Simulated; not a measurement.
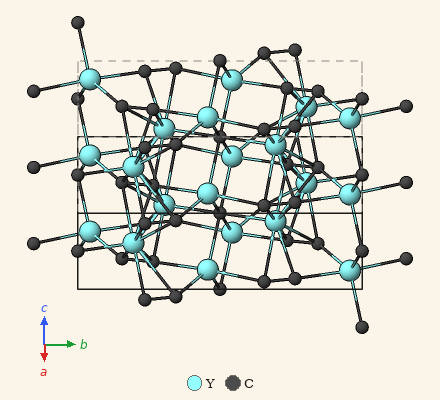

Y4C5 (Pbam, No. 55): the end point of a relaxation with DFT PBE, scalar-relativistic, plane waves, PAW.

```xyz
18
Lattice="6.5972 0.0000 0.0000 0.0000 11.9763 0.0000 0.0000 0.0000 3.6722" Properties=species:S:1:pos:R:3 pbc="T T T"
Y     1.6911    6.4998    0.0000
Y     4.9061    5.4765    0.0000
Y     4.9897   11.4646    0.0000
Y     1.6075    0.5116    0.0000
Y     0.7030    9.6335    1.8361
Y     5.8942    2.3428    1.8361
Y     4.0016    8.3310    1.8361
Y     2.5956    3.6453    1.8361
C     3.2986    5.9881    1.8361
C     0.0000    0.0000    1.8361
C     2.3806    8.8124    0.0000
C     4.2166    3.1639    0.0000
C     5.6792    9.1520    0.0000
C     0.9180    2.8243    0.0000
C     2.6463   10.1155    0.0000
C     3.9509    1.8608    0.0000
C     0.6523    4.1274    0.0000
C     5.9449    7.8489    0.0000
```

> What will a Z-contrast image along [101] show? Simulation: incoherent imaging, intensity Z^1.7 per atom, probe width 0.50 Å, thin sample. The probe carries 25 % of its weight in a tail 2.5 times as wide.

The columns repeat on a rectangular net of 3.21 × 11.98 Å (plane group p2gg). The brightest columns hold 1 Y per repeat. The C columns make no clear peak of their own: they are too faint or too near a brighter column. The shortest distance between visible columns is 1.87 Å in projection (between Y columns). Along the beam the structure repeats every 7.55 Å.

```
column  atoms along the beam per repeat  peak brightness
     Y                              1 Y            100 %
     C                              1 C              5 %
```

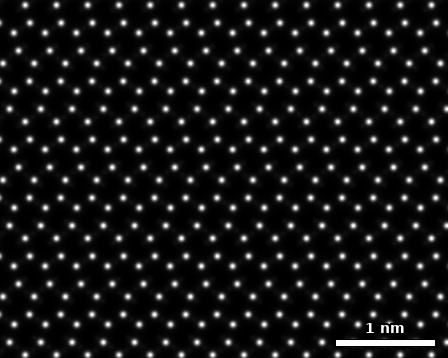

The simulated image.

Cost: the PBE cell relaxation behind this (18 atoms in its input) took 13 min of wall time on one thread of Arm Neoverse V1. Launch command: `dft run input.yaml --threads 1 --pin off --max-ram 2560MiB --backend cpu --events-out ev --progress --plain --runs-dir out`. The host was shared with other jobs. The program was a development build.
